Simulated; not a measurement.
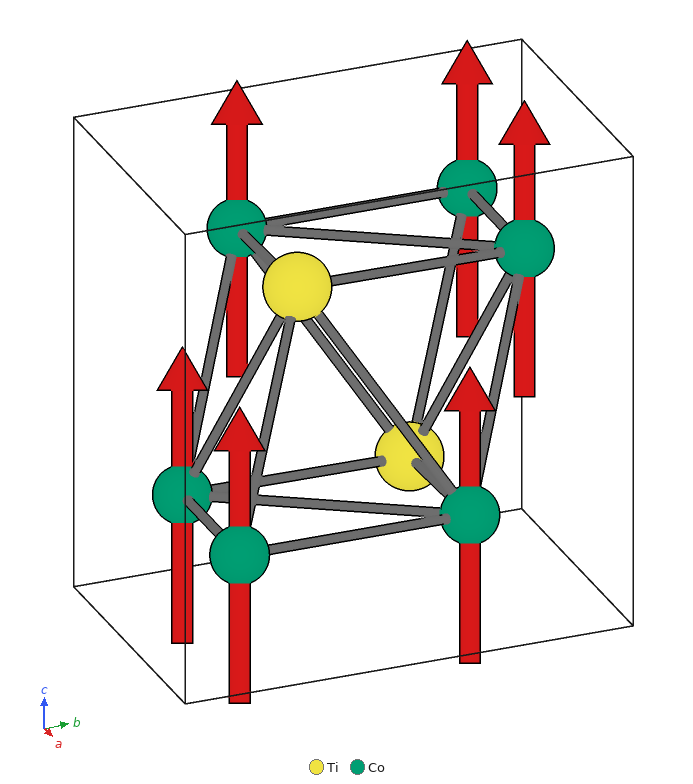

The image is a ball-and-stick drawing of a crystal, viewed slightly off an axis. One simulation cell is outlined, and atoms on its boundary appear in each equivalent place. Arrows are the site magnetic moments above 0.25 μB; longer means larger, and red and blue are up and down (without spin-orbit coupling the axis itself is arbitrary).

This is the state reached for TiCo3. Results below were computed with DFT PBEsol, scalar-relativistic, plane waves, PAW; the settings were plane waves up to 420 eV, k-point mesh 12×12×8, Gaussian smearing of 0.15 eV, collinear spins.

Describe the spin arrangement.

Parallel main moments (within this cell). Site moments: 6 Co +1.0 μB. The net spin moment of the whole cell is 5.3 μB, including what lies between the atoms and on sites without an arrow.

It derives from a structure listed in the Materials Project. Earlier steps of the study, as a rule a relaxation of our own, may have changed the cell and positions, so they can lie some per cent off the listed ones. The program was used for an electronic-structure calculation on it.

The PBEsol single point behind this (8 atoms in its input) took 42 s on 2 threads of Intel Xeon 6975P-C (Granite Rapids), with a peak memory of 1.3 GiB. Command: `dft run input.yaml --threads 2 --pin off --max-ram 5120MiB --backend cpu --events-out ev --progress --plain --runs-dir out`. The host was shared with other jobs. The program was a development build.
